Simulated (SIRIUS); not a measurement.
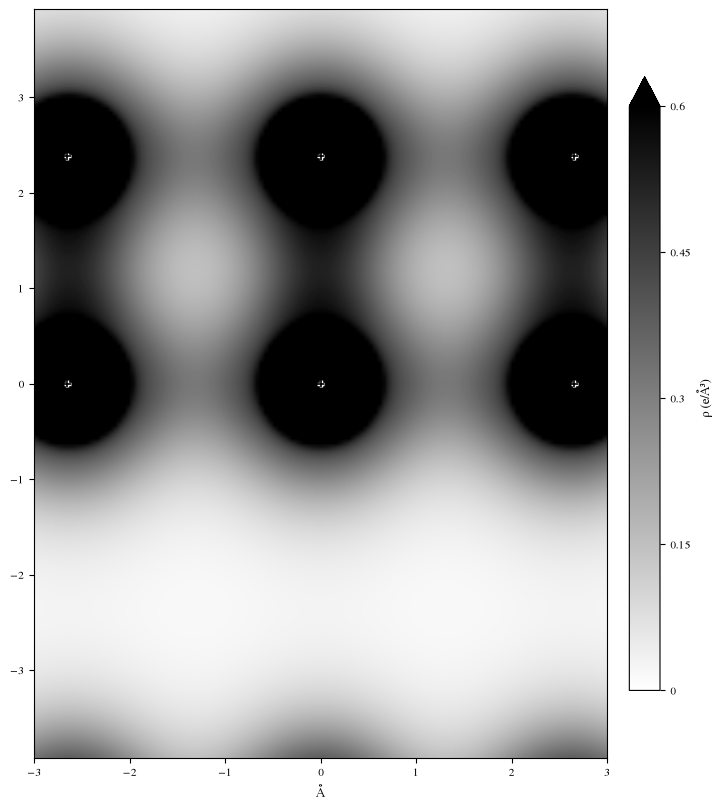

The total electron density on a plane through atoms (crosses mark nuclei in the plane).

Method: Kohn-Sham DFT of a periodic cell, PBE, all-electron FP-LAPW (SIRIUS).

Candidates:
A. Si, a = 4.12 Å, b = 4.12 Å, c = 2.65 Å, α = 90.00°, β = 90.00°, γ = 120.00°. Space group P6/mmm; a generated structure, not necessarily the stable one.
B. CsI, a = 9.57 Å, b = 5.52 Å, c = 5.52 Å, α = 90.00°, β = 125.26°, γ = 90.00°. Space group Cm; a cell that goes back to a database of computed crystals (as listed there, or changed since), not necessarily the ambient phase.
C. WS2, a = 3.16 Å, b = 3.16 Å, c = 18.49 Å, α = 90.00°, β = 90.00°, γ = 120.00°. Space group R3m; not relaxed (largest force 0.6 eV/Å).

Q: Which system is this?

A: Candidate A: Si on the (110) plane of the conventional cell, which holds Si. Si–Si (2.38 Å): ρ at the midpoint is about 0.52 e/Å³.

Run times: 3 timed runs behind this (PBE single point; inputs of 2 to 3 atoms) took 1.9 to 9.4 min of wall time each, on one thread of Arm Neoverse V1 or Arm Neoverse V2. The hosts were shared with other jobs.
